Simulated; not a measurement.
Al₂Cu

```yaml
crystal:
  lattice:
    - [0.00000, 0.00000, -2.84639]
    - [-4.08417, 4.08417, 0.00000]
    - [8.16834, 8.16834, 0.00000]
  atoms:
    - { symbol: Al, position: [0.50000, 0.25000, 0.37500] }
    - { symbol: Al, position: [0.50000, 0.75000, 0.62500] }
    - { symbol: Al, position: [0.50000, 0.25000, 0.87500] }
    - { symbol: Al, position: [0.50000, 0.75000, 0.12500] }
    - { symbol: Al, position: [0.50000, 0.25000, 0.12500] }
    - { symbol: Al, position: [0.50000, 0.75000, 0.37500] }
    - { symbol: Al, position: [0.50000, 0.25000, 0.62500] }
    - { symbol: Al, position: [0.50000, 0.75000, 0.87500] }
    - { symbol: Cu, position: [0.00000, 0.50000, 0.25000] }
    - { symbol: Cu, position: [0.00000, 0.00000, 0.50000] }
    - { symbol: Cu, position: [0.00000, 0.50000, 0.75000] }
    - { symbol: Cu, position: [0.00000, 0.00000, 0.00000] }
```

Space group P4/mmm; a cell that goes back to a database of computed crystals (as listed there, or changed since), not necessarily the ambient phase; computed without spin polarisation.

Computed with DFT PBEsol, scalar-relativistic, plane waves, PAW.

What will maps of the valence pseudo-density and electron localisation function show?

Answer. Al–Al (2.85 Å): the density is about 0.21 e/Å³ at the midpoint; the ELF peaks at about 0.65 between the atoms.
Al–Al (2.89 Å): ρ at the midpoint is about 0.21 e/Å³; the ELF peaks at about 0.65 between the atoms.

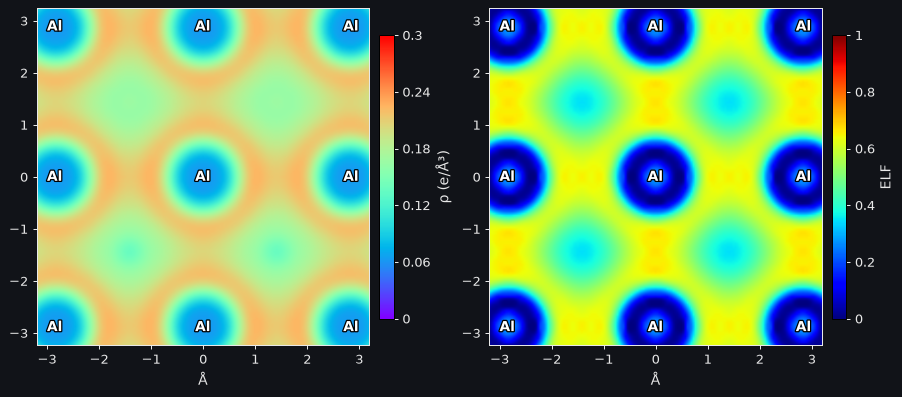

Computed valence pseudo-density and electron localisation function on the (001) plane of the calculation cell, in this order. 

The density is the valence pseudo-density of a PAW calculation; it isn't the true density close to the nuclei.

The PBEsol single point behind this (12 atoms in its input) took 53 s of wall time on 2 threads of Intel Xeon at 2.7 GHz, with a peak memory of 1.2 GiB. Command: `dft run input.yaml --threads 2 --pin off --max-ram 5120MiB --backend cpu --events-out ev --progress --plain --runs-dir out`. The host was shared with other jobs. The program was a development build.
